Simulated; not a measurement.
A series of calculations on NaBi

### Relaxation

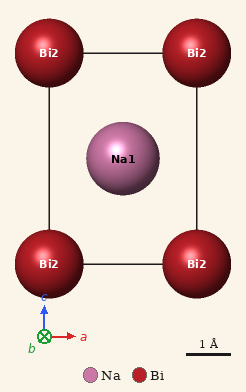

This is the input geometry for a relaxation of crystalline NaBi (set up in P4/mmm). The picture is a spheres-only view of the cell of the calculation, seen along the b axis.

Level of theory: DFT PBEsol, scalar-relativistic, plane waves, PAW.

The input:
```yaml
crystal:
  lattice:
    - [3.40520362, 0.0, 0.0]
    - [0.0, 3.40520362, 0.0]
    - [0.0, 0.0, 4.86713862]
  atoms:
    - { symbol: Na, position: [0.5, 0.5, 0.5] }
    - { symbol: Bi, position: [0.0, 0.0, 0.0] }
basis:
  ecutwfc: 420
kpoints:
  mp_grid: { grid: [12, 12, 10] }
hamiltonian:
  xc: pbesol
scf:
  occupations: { method: gaussian, width: 0.1 }
output:
  forces: true
  stress: true
  eigenvalues: true
relax:
  adjacent_minimum: "off"
  f_tol: 0.005
  max_steps: 80
  cell: { stress_tol: 0.05 }
```

### Where does the relaxation end?

After 2 accepted moves (3 points after the start) the energy has fallen by 4.0 meV per cell of the calculation. All forces vanish by symmetry, so only the cell relaxes. The pressure goes from −0.63 to 0.03 GPa. The SCF was repeated once at an unchanged geometry on a basis and grid sized afresh for the cell, which shifted the energy by 0.1 meV per cell of the calculation at most. The atoms keep their places relative to the cell (all moves are under 0.005 Å). The volume changes by −1.8 %, with a = b 3.405 → 3.364 Å (−1.2 %), c 4.867 → 4.897 Å (+0.6 %). Among the contacts that change: Bi2–Bi2 3.405 → 3.364 Å, Na1–Na1 3.405 → 3.364 Å, Na1–Bi2 3.423 → 3.414 Å. The space group stays P4/mmm (No. 123).

The end point in the same view:

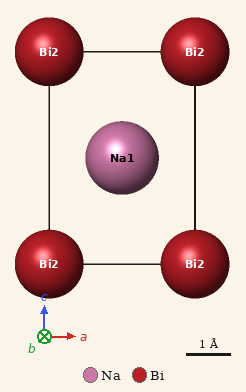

### A change

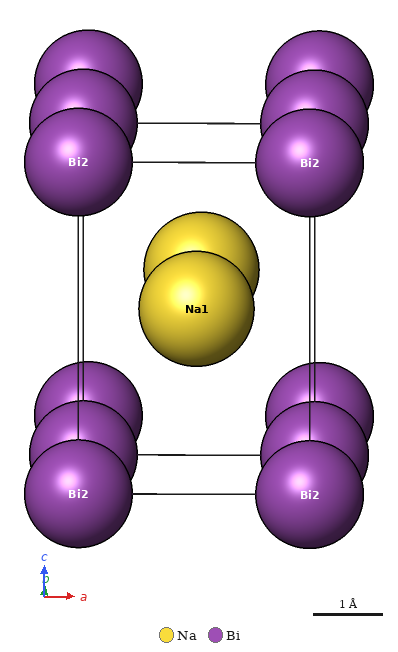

The starting point is crystalline NaBi (set up in P4/mmm). A spheres-only model of the cell of the calculation, repeated 1 × 2 × 1 with one cell outlined, seen from a free direction.

Computed with DFT PBEsol, scalar-relativistic, plane waves, PAW. Set-up: plane-wave cutoff 420 eV; k-point mesh 12 × 12 × 10; occupations gaussian; smearing width 0.1 eV; no spin polarisation.

The variant: Equal strain along all axes, −4.5 %, is applied. Symmetry leaves the atoms no freedom, so this is a single point.

What does the calculation give for the changed structure?

Among the bonded contacts that change: Bi–Na 3.414 → 3.260 Å, Na–Na 3.364 → 3.213 Å, Bi–Bi 3.364 → 3.213 Å. The space group stays P4/mmm (No. 123). Energy change: +62.2 meV per atom. Pressure: 0.0 GPa before, 6.3 GPa after. The principal stresses (compression positive) are 5.1 GPa along c and 6.9 GPa across it. All forces vanish by symmetry.

Drawn alike, the variant:

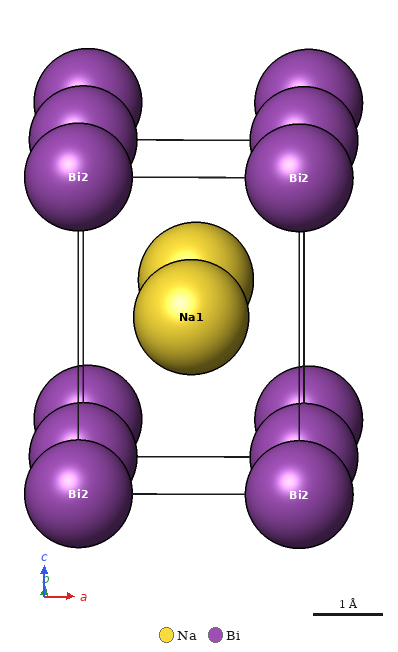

### Series

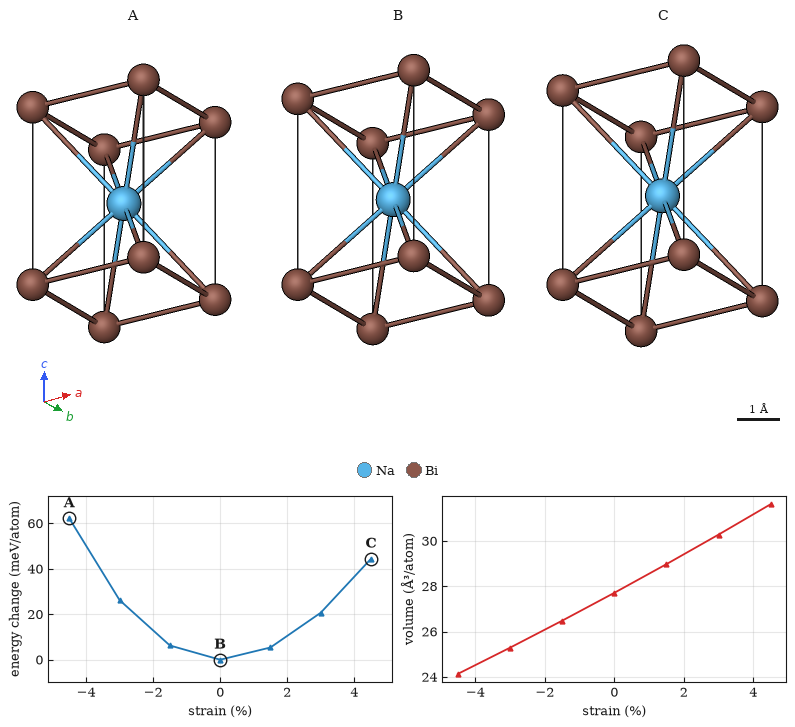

Members of a series of calculations on solid NaBi (set up in P4/mmm), marked on the first curve. A ball-and-stick model of the cell of the calculation, seen from a free direction.

The calculation used an electronic-structure code, DFT PBEsol, scalar-relativistic, plane waves, PAW. (plane-wave cutoff 420 eV; k-point mesh 12 × 12 × 10; occupations gaussian; smearing width 0.1 eV; no spin polarisation)

> Which kind of strain is it, and how does the structure respond?

Equal strain along all axes, cell held, atoms relaxed. A (strain −4.5 %): energy change 62.2 meV/atom, volume 24.14 Å³ per atom. B (strain 0.0 %): energy change 0.0 meV/atom, volume 27.71 Å³ per atom. C (strain 4.5 %): energy change 44.4 meV/atom, volume 31.62 Å³ per atom. The rest compares A with C. The drawn cell changes as follows: a = b 3.213 → 3.516 Å (+9.4 %), c 4.676 → 5.117 Å (+9.4 %); the volume changes by +31.0 %. Near-neighbour distances before and after: Bi–Na 3.260 → 3.567 Å, Na–Na 3.213 → 3.516 Å, Bi–Bi 3.213 → 3.516 Å.

Wall time of the runs with 2 atoms in the input, where recorded: PBEsol single point (7 runs), 4.5 to 8.4 s each on one thread (processor not recorded); PBEsol cell relaxation, 17 s on one thread of Intel Xeon 6975P-C (Granite Rapids). Launch command of the longest: `dft run input.yaml --threads 1 --pin off --max-ram 4096MiB --backend cpu --events-out ev --progress --plain --runs-dir out`. The times give a sense of scale, and aren't a controlled comparison. Some hosts were shared with other jobs. The program was a development build.
